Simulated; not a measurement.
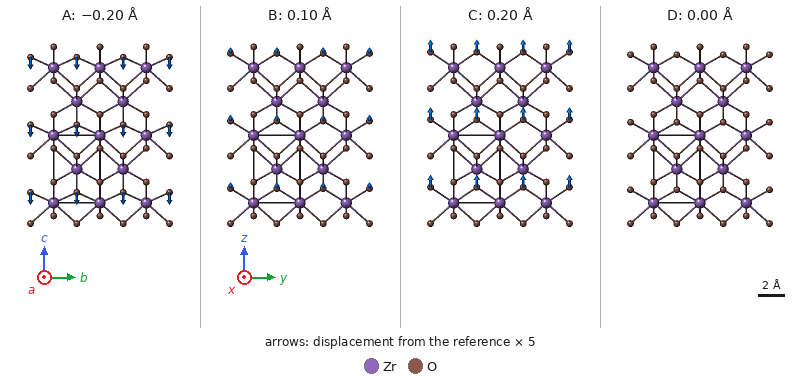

Energy scan for a crystal of ZrO$_{2}$ (P4_2/nmc), in which an O atom (one in each cell of 6 atoms) is moved along Cartesian [0 0 1], all else fixed. A ball-and-stick model of the cell of the calculation, repeated 1 × 2 × 2 with one cell outlined, seen along the a axis. Blue arrows: displacements from the reference.

Level of theory: DFT PBE, scalar-relativistic, plane waves, PAW. (plane-wave cutoff 420 eV; k-point mesh 6 × 6 × 4; occupations gaussian; smearing width 0.05 eV; no spin polarisation). Energies (free energies at the smearing named) are counted from the relaxed crystal.

**Order these geometries by energy, lowest first.**

Lowest first: D (the displacement 0.00 Å, 0.0 meV/cell), B (the displacement 0.10 Å, 61.2 meV/cell), C (the displacement 0.20 Å, 242.3 meV/cell), A (the displacement −0.20 Å, 253.7 meV/cell). Over the whole scan: of the computed points the lowest is at the displacement 0.00 Å, 0.0 meV/cell. The end points stand at 253.7 meV/cell (−0.20 Å) and 242.3 meV/cell (0.20 Å). A fit over the points gives a curvature at zero of about 12 eV/Å². The well is nearly symmetric. At the highest point the shortest interatomic distance is 1.99 Å, against 2.08 Å in the reference. The distortion takes the space group from P4_2/nmc to Pmm2.

Cost: 10 of the runs behind this (PBE single point; inputs of 6 atoms) took 1.1 to 13 s of wall time each (median 8.2 s), on 1 to 2 threads of Arm Neoverse V1 or Intel Xeon Platinum 8488C (Sapphire Rapids). Launch command of the longest: `dft run input.yaml --threads 1 --pin off --max-ram 2560MiB --backend cpu --events-out ev --progress --plain --runs-dir out`. The hosts were shared, so the times are rough. The program was a development build.
